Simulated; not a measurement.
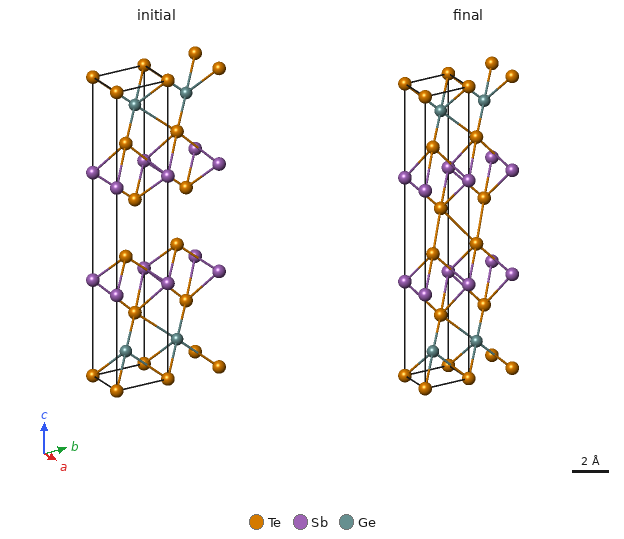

The structure of crystalline Ge2Sb2Te5 (set up in P-3m1) before (left) and after (right) a relaxation, at one scale.

A ball-and-stick model of the cell of the calculation, repeated 1 × 2 × 1 with one cell outlined, seen slightly off an axis.

The run lets cell and atoms move.

Theory: Kohn-Sham DFT of a periodic cell, PBE, built-in PAW.

The input:
```yaml
crystal:
  lattice:
    - [4.2940644248, 0.0, 0.0]
    - [-2.1470322124, 3.7187688774, 0.0]
    - [0.0, 0.0, 17.101346]
  atoms:
    - { symbol: Te, position: [0.6666666667, 0.3333333333, 0.419892] }
    - { symbol: Te, position: [0.3333333333, 0.6666666667, 0.580108] }
    - { symbol: Te, position: [0.3333333333, 0.6666666667, 0.201542] }
    - { symbol: Te, position: [0.6666666667, 0.3333333333, 0.798458] }
    - { symbol: Te, position: [0.0, 0.0, 0.0] }
    - { symbol: Sb, position: [0.0, 0.0, 0.320068] }
    - { symbol: Sb, position: [0.0, 0.0, 0.679932] }
    - { symbol: Ge, position: [0.6666666667, 0.3333333333, 0.102895] }
    - { symbol: Ge, position: [0.3333333333, 0.6666666667, 0.897105] }
hamiltonian:
  xc: pbe
  pseudopotentials: { kind: paw }
kpoints:
  mp_grid: { grid: [5, 5, 2] }
scf:
  occupations: { method: fermi_dirac, width: 0.05 }
output:
  forces: true
  stress: true
  eigenvalues: true
  write_density: true
  write_potential: true
  elf: true
  volumetric_format: npy
relax:
  f_tol: 0.01
  max_steps: 40
  cell: { stress_tol: 0.05, p_target: 30.0 }
```

Command:
```bash
dft run input.yaml --threads 4 --pin off --max-ram 11264MiB --backend cpu --events-out ev --progress --plain --runs-dir out
```

Describe what moved and what it gained.

Answer. The largest moves relative to the cell, 0.25 Å, are those of Te atoms. Largest moves by element: Te 0.25 Å, Sb 0.03 Å, Ge 0.03 Å. The drawn cell changes as follows: a = b 4.294 → 3.653 Å (−14.9 %), c 17.101 → 16.721 Å (−2.2 %); the volume changes by −29.2 %. Near-neighbour distances that change, for instance: Te–Te 3.695 → 3.028 Å, Ge–Te 3.040 → 2.703 Å, Ge–Te 2.999 → 2.674 Å, Sb–Te 3.202 → 2.940 Å. New near contacts form, among them: Te–Te (3.70 → 3.03 Å). Among the angles between lasting bonds that change: Te–Sb–Te 91.0° → 80.3°, Sb–Te–Sb 91.0° → 80.3°, Te–Sb–Te 92.3° → 101.4°. The space group stays P-3m1 (No. 164). Over 8 accepted moves (10 points after the start) the energy rises by 639 meV per atom. With the target pressure of 30 GPa, the enthalpy E + pV changes by −1022 meV per atom. Largest force component: 0.12 eV/Å at the start, 0.0031 eV/Å at the end. The pressure goes from 0.30 to 29.99 GPa. The line search rejected the trial step at point 8 of the run, counted from 0. The SCF was repeated once at an unchanged geometry on a basis and grid sized afresh for the cell, which shifted the energy by 1.2 meV per atom at most.

The PBE cell relaxation behind this (9 atoms in its input) needed 54 s (wall time) on 4 threads of Arm Neoverse V1, with a peak memory of 0.94 GiB. The host was shared, and the program was a development build.
